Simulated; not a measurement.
Input file:

```
crystal:
  lattice:
    - [0.0, 2.877304, 2.877304]
    - [2.877304, 0.0, 2.877304]
    - [2.877304, 2.877304, 0.0]
  atoms:
    - { symbol: In, position: [0.5, 0.5, 0.5] }
    - { symbol: As, position: [0.0, 0.0, 0.0] }
hamiltonian:
  xc: blyp
  pseudopotentials: { kind: paw }
kpoints:
  mp_grid: { grid: [8, 8, 8] }
scf:
  occupations: { method: fermi_dirac, width: 0.05 }
output:
  forces: true
  stress: true
  eigenvalues: true
  write_density: true
  write_potential: true
  elf: true
  volumetric_format: npy
relax:
  f_tol: 0.01
  max_steps: 40
  cell: { stress_tol: 0.05 }
```

Command:

```sh
dft run input.yaml --threads 2 --pin off --max-ram 5632MiB --backend cpu --events-out ev --progress --plain --runs-dir out
```

Below, planes, directions and counts refer to the conventional cell (a = 5.91 Å, b = 5.91 Å, c = 5.91 Å, α = 90.00°, β = 90.00°, γ = 90.00°).

The fields are those of the run's last geometry, not of the input's.

Space group Fm-3m; a cell that goes back to a database of computed crystals (as listed there, or changed since), not necessarily the ambient phase.

Computed with Kohn-Sham DFT of a periodic cell, BLYP, built-in PAW.

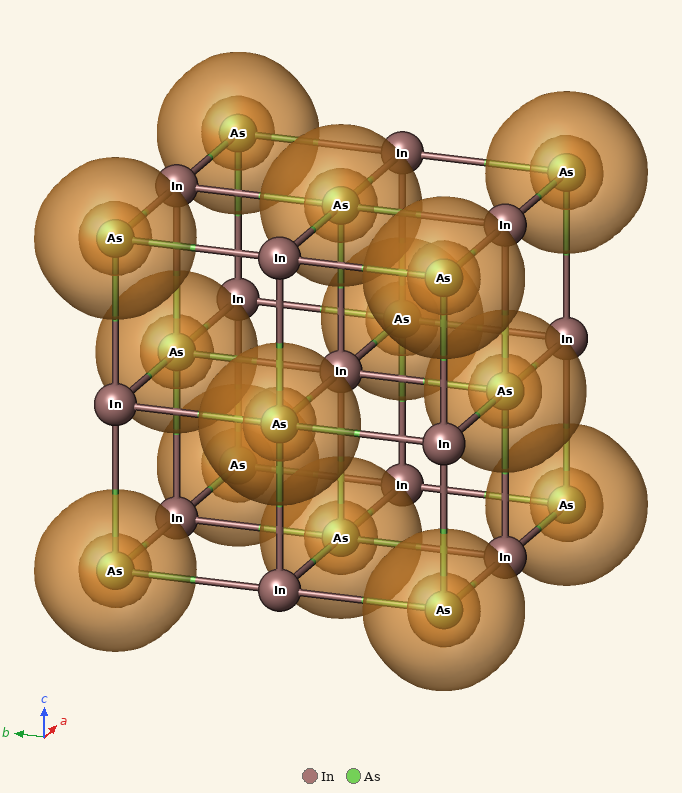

InAs. Isosurface of the electron localisation function at 0.55 (orange), seen at an oblique angle. Only the valence region is drawn (cores and ρ < 0.01 e/Å³ removed). Sticks mark near contacts.

> Where are the electrons localised?

The surface consists of four regions wrapped around As (the valence shell of each), counted in one cell of 8 atoms. Any copies at cell faces, edges or corners count once. Profiles from the grid: In–As (2.95 Å): the ELF is about 0.45 at the midpoint and 0.25 at its lowest between the atoms.

> Does the calculation give a band gap?

It is gapless in this calculation (a metal or semimetal).

Cost: the BLYP cell relaxation behind this (2 atoms in its input) needed 7.3 s (wall time) on 2 threads of Arm Neoverse V1, with a peak memory of 0.34 GiB. The host was shared, and the program was a development build.
